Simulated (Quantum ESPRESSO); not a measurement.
System: Tl.

Input

```
&CONTROL
  calculation = 'scf'
  prefix = 'pwscf'
  outdir = './tmp'
  pseudo_dir = './pseudo'
  tprnfor = .true.
  tstress = .true.
  disk_io = 'low'
/
&SYSTEM
  ibrav = 0
  nat = 1
  ntyp = 1
  ecutwfc = 62
  nbnd = 12
  input_dft = 'pbe'
  occupations = 'smearing'
  smearing = 'fd'
  degauss = 0.00734986
/
&ELECTRONS
  conv_thr = 2d-10
  electron_maxstep = 120
  mixing_beta = 0.5
/
ATOMIC_SPECIES
Tl   204.3800 Tl.upf
CELL_PARAMETERS angstrom
  -1.7368119300    1.8914080900    1.5902441600
   1.7969305500   -2.2687227400    2.0276774300
   1.9039144800    2.4358252800   -1.9675588100
ATOMIC_POSITIONS crystal
Tl     0.0000000000    0.0000000000    0.0000000000
K_POINTS automatic
11 10 9 0 0 0
```

Launched as:

```sh
OMP_NUM_THREADS=1 pw.x -in pw.in > pw.out
OMP_NUM_THREADS=1 pp.x -in pp_density.in > pp_density.out
OMP_NUM_THREADS=1 pp.x -in pp_potential.in > pp_potential.out
OMP_NUM_THREADS=1 pp.x -in pp_elf.in > pp_elf.out
```

Below, planes, directions and counts refer to the conventional cell (a = 3.02 Å, b = 3.29 Å, c = 3.53 Å, α = 100.94°, β = 113.10°, γ = 108.22°).

Space group P-1; computed pressure about 5 GPa in this cell.

Theory: Kohn-Sham DFT of a periodic cell, PBE, PseudoDojo 0.4.1 SR PBEsol standard (Quantum ESPRESSO 7.5).

**What will maps of the valence pseudo-density show?**

Tl–Tl (3.29 Å): the density is about 0.15 e/Å³ at the midpoint.

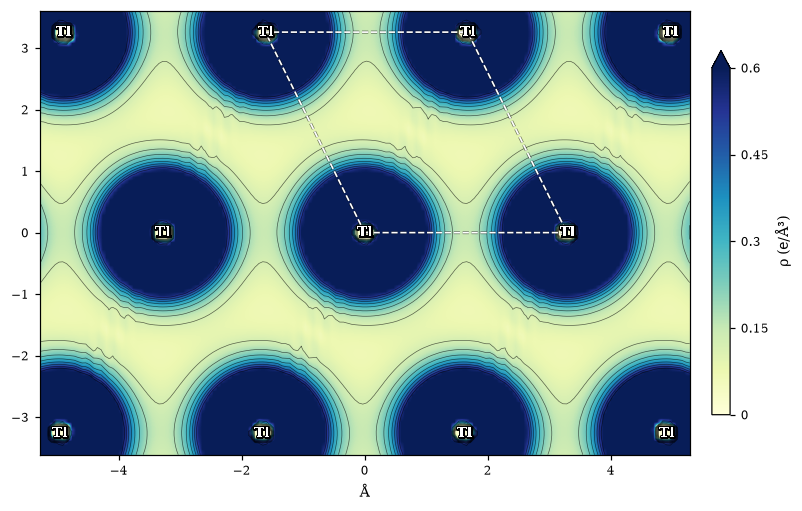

Computed valence pseudo-density on the (101̄) plane of the conventional cell. 

Run time: the PBE single point behind this took 69 s on one thread of AMD EPYC 9R14 (Zen 4). The host was shared, so the time is rough.
